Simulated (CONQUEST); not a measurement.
# Run report: W$_{2}$C, band-structure run

The run: band-structure run of W$_{2}$C (P-3m1, 6 atoms in the cell). Method and program: Kohn-Sham DFT of a periodic cell, LDA-PZ, PseudoDojo NC LDA, no spin polarisation (CONQUEST 1.3).

The structure derives from a Materials Project entry.

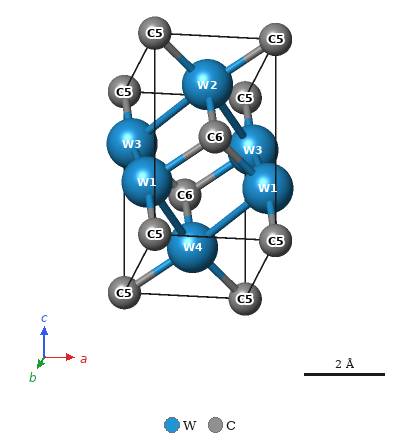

The structure as given in the input (ball-and-stick view of the cell of the calculation, seen at an oblique angle; atoms are numbered from 1 in the order of the input).

**The input**
```
IO.Title W2C
IO.Coordinates coords.dat
IO.FractionalAtomicCoords F
IO.Iprint 2
IO.Iprint_init 1
General.NumberOfSpecies 2
General.PseudopotentialType hamann
General.FunctionalType 1
General.DifferentFunctional T
AtomMove.TypeOfRun static
AtomMove.FullStress T
Grid.GridCutoff 80
DM.SolutionMethod diagon
Diag.MPMesh F
Diag.kT 0.00734986
minE.SCTolerance 1e-6
Diag.SmearingType 1
Diag.MPOrder 2
SC.MaxIters 100
minE.SelfConsistent F
General.LoadRho T
Diag.KspaceLines T
Diag.NumKptLines 12
Diag.NumKpts 10
IO.writeDOS T
%block ChemicalSpeciesLabel
1 183.850 W
2 12.010 C
%endblock
%block Diag.KpointLines
0.000000 0.000000 0.000000
0.500000 0.000000 0.000000
0.500000 0.000000 0.000000
0.500000 0.500000 0.000000
0.500000 0.500000 0.000000
0.000000 0.500000 0.000000
0.000000 0.500000 0.000000
0.000000 0.000000 0.000000
0.000000 0.000000 0.000000
0.000000 0.000000 0.500000
0.000000 0.000000 0.500000
0.500000 0.000000 0.500000
0.500000 0.000000 0.500000
0.500000 0.500000 0.500000
0.500000 0.500000 0.500000
0.000000 0.500000 0.500000
0.000000 0.500000 0.500000
0.000000 0.000000 0.500000
0.000000 0.500000 0.000000
0.000000 0.500000 0.500000
0.500000 0.000000 0.500000
0.500000 0.000000 0.000000
0.500000 0.500000 0.000000
0.500000 0.500000 0.500000
%endblock
```

Machine: 1 thread of AMD EPYC (Zen 5), 192 GiB of memory available, shared host.

Launched with:
```bash
Conquest (self-consistent run, then this one in the same folder)
```

**What the program printed**
```
Simulation cell dimensions:     5.8015 a0 x     8.8409 a0 x    10.0486 a0

      Atomic coordinates (a0)
         Atom         X         Y         Z  Species
            1    0.0000    2.2427    3.3495        1
            2    2.9008    2.2427    8.3738        1
            3    0.0000    6.5983    6.6990        1
            4    2.9008    6.5983    1.6748        1
            5    0.0000    0.0000    0.0000        2
            6    2.9008    0.0000    5.0243        2
    Using
        This calculation includes non-local pseudopotentials,
         with a maximum core radius of      7.87260436

    Job title: W2C
    Job to be run: static calculation

    Ground state search:
      Support functions represented with PAO basis
      1:1 PAO to SF mapping
      Non-spin-polarised electrons
      Solving for the K matrix using diagonalisation
      Using order  2 Methfessel-Paxton smearing

    Integration grid size:     24 x   36 x   48

    Integration grid spacing:  0.242 a0 x 0.246 a0 x 0.209 a0

    Number of species:  2
    --------------------------------------------------------
    |   #  mass (au)  Charge (e)  SF Rad (a0)  NSF  Label  |
    --------------------------------------------------------
    |   1    183.850      14.000        8.350   13  W      |
    |   2     12.010       4.000        6.631    9  C      |
    --------------------------------------------------------

    The functional used will be LDA PZ81

           radial cut-off to be used is taken to be max PAO cut-off radius for this species:    7.872604

           greatest ang. mom. for making density from PAOs:  2

           radial cut-off to be used is taken to be max PAO cut-off radius for this species:    6.247137

           greatest ang. mom. for making density from PAOs:  2
    Minimum blocs/proc is      648. Maximum blocs/proc is      648
    set_atom_dens: In set_atomic_density, electrons :      64.000000000000
 matrix_size & matrix_size_padH =           70          70

    Screened ion int: energy:    -219.771539186487 Ha

          Harris-Foulkes Energy            :      -315.625821020904823 Ha
          GroundState Energy (kT --> 0)    :      -315.625944355227205 Ha
          Free Energy (E-TS)               :      -315.625985466667998 Ha
          DFT Total Energy                 :      -315.657528640157182 Ha
          Total number of electrons        :        64.000060676361301
      | Number of electrons      =        64.000061
      |* band energy as 2Tr[K.H] =       -77.653146417342597 Ha
      |  screened ion-ion energy =      -219.771539186487018 Ha
      |  Ha correction           =         1.480897787584335 Ha
      |  XC correction           =       -19.682033204659572 Ha
      | GS Energy with kT -> 0   =      -315.625944355227205 Ha
      | Free Energy as E-TS      =      -315.625985466667998 Ha
      |* Harris-Foulkes energy   =      -315.625821020904823 Ha
      |* DFT total energy        =      -315.657528640157182 Ha
      |  estimated accuracy      =         0.031707619252359 Ha
    get_E_and_F: Change in energy during last step of electronic optimisation:  0.00000E+00

    BIBLIOGRAPHY: Please consider citing the following references in the conquest.bib file

    CONQUEST:         Bowler2002pt, Miyazaki2004, Nakata2020
    Basis:            Bowler2019
    DM:               Bowler:2006xr
    Pseudopotentials: Hamann2013, Bowler2019
    XC functional:    Perdew1981

    Warnings written to file Conquest_warnings; please check
```

**File coords.dat**
```
    5.8015454535     0.0000000000     0.0000000000
    0.0000000000     8.8409476138     0.0000000000
    0.0000000000     0.0000000000    10.0485714869
6
  0.0000000000   2.2426743402   3.3495238256 1 T T T
  2.9007727267   2.2426743402   8.3738095691 1 T T T
  0.0000000000   6.5982732735   6.6990476613 1 T T T
  2.9007727267   6.5982732735   1.6747619178 1 T T T
  0.0000000000   0.0000000000   0.0000000000 2 T T T
  2.9007727267   0.0000000000   5.0242857435 2 T T T
```

**Summary**

- outcome: converged
- space group (tolerance 0.01 Å): P-3m1 (164)
- electrons treated: 64
- Fermi energy of the self-consistent step: −6.177 eV
- gap on the band path: 0.00 eV
- wall time: 8.5 s
- peak memory: 0.33 GiB

**Remarks**

Further notes kept with the run: read_and_write: Functional in input file differs to pseudopotential but proceeding: 1 -1012. Points of doubt noted for this run: small atomic basis. Spin–orbit coupling is left out, which matters for W.
